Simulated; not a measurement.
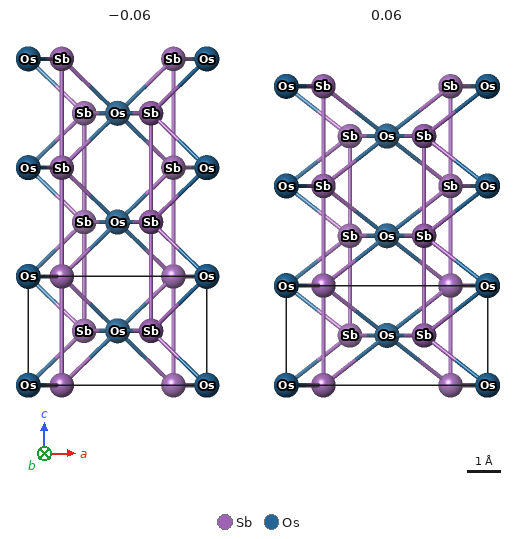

Crystalline Sb2Os (set up in Pnnm), under biaxial strain in the a–b plane (c and atoms relaxed), with energies (extrapolated to zero smearing) counted from the relaxed crystal, which is the row at zero. The picture shows the first and the last member. A ball-and-stick model of the cell of the calculation, repeated 1 × 1 × 3 with one cell outlined, seen along the b axis.

Computed with an electronic-structure code: DFT LDA, scalar-relativistic, plane waves, PAW. (plane-wave cutoff 420 eV; k-point mesh 6 × 6 × 12; occupations gaussian; smearing width 0.02 eV; no spin polarisation; force threshold 0.008 eV/Å)

```
strain  energy (meV/atom)  a (Å)  b (Å)  c (Å)
 −0.06             203.39  5.563  6.250  3.389
 −0.04              88.15  5.681  6.383  3.293
 −0.02              21.17  5.800  6.516  3.232
   0.0               0.00  5.918  6.649  3.188
  0.02              19.00  6.036  6.782  3.154
  0.04                  ?      ?      ?      ?
  0.06             151.42  6.273  7.048  3.104
```

> Fill in the missing row.

A parabola through three neighbouring rows (0.0, 0.02, 0.06) gives, with Lagrange weights, (−0.3333)(0.00) + (1.0000)(19.00) + (0.3333)(151.42) = 69.47 meV/atom. The calculation gives 71.66 meV/atom (a = 6.155 Å, b = 6.915 Å, c = 3.127 Å). The estimate is 2.19 meV/atom too low. From the first member to the last: Sb–Sb 2.704 → 3.074 Å, Sb–Sb 3.389 → 3.104 Å, Os–Sb 2.491 → 2.764 Å.

The whole series:

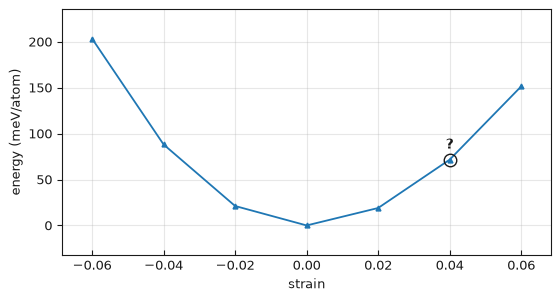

Each member starts from this one structure; whether another phase lies lower wasn't checked.

Wall time of the runs with 6 atoms in the input, where recorded: LDA single point, 46 s on one thread of Arm Neoverse V1; LDA cell relaxation (6 runs), 2.2 to 3.4 min each on one thread of Intel Xeon Platinum 8488C (Sapphire Rapids). Launch command: `dft run input.yaml --threads 1 --pin off --max-ram 2560MiB --backend cpu --events-out ev --progress --plain --runs-dir out`. The times give a sense of scale, and aren't a controlled comparison. The hosts were shared, and the program was a development build.
